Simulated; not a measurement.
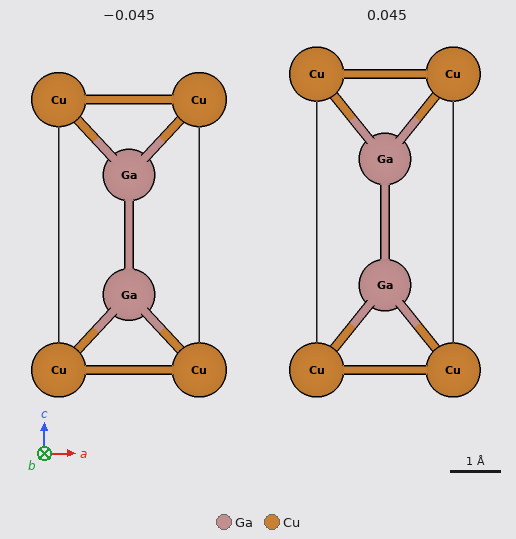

A crystal of Ga2Cu (set up in P4/mmm), under uniaxial strain along c (a, b and atoms relaxed), with energies (extrapolated to zero smearing) counted from the relaxed crystal, which is the row at zero. The picture shows the first and the last member. Style: ball-and-stick. Shown: the cell of the calculation, along the b axis.

Computed with an electronic-structure code: DFT PBEsol, scalar-relativistic, plane waves, PAW. Set-up: plane-wave cutoff 420 eV; k-point mesh 16 × 16 × 8; occupations gaussian; smearing width 0.1 eV; no spin polarisation; force threshold 0.008 eV/Å.

```tsv
strain	energy (meV/atom)	a (Å)	c (Å)
−0.045	16.16	2.851	5.484
−0.03	7.14	2.832	5.570
−0.015	1.74	2.817	5.656
0.0	0.00	2.804	5.743
0.015	1.76	2.792	5.829
0.03	?	?	?
0.045	13.55	2.767	6.001
```

Q: Fill in the missing row.

A: A parabola through three neighbouring rows (0.0, 0.015, 0.045) gives, with Lagrange weights, (−0.3333)(0.00) + (1.0000)(1.76) + (0.3333)(13.55) = 6.28 meV/atom. The calculation gives 6.22 meV/atom (a = 2.778 Å, c = 5.915 Å). The estimate is 0.06 meV/atom too high. From the first member to the last: Ga–Ga 2.425 → 2.560 Å, Ga–Ga 2.851 → 2.767 Å, Cu–Cu 2.851 → 2.767 Å.

The whole series:

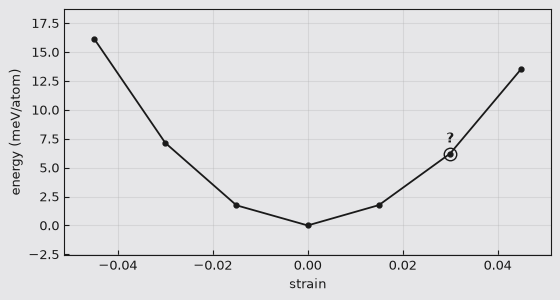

Wall time of the runs with 3 atoms in the input, where recorded: PBEsol single point, 11 s; PBEsol cell relaxation (6 runs), 1.8 to 1.9 min each. They ran on one thread (processor not recorded). Each time covers all that its run computed. The program was a development build.
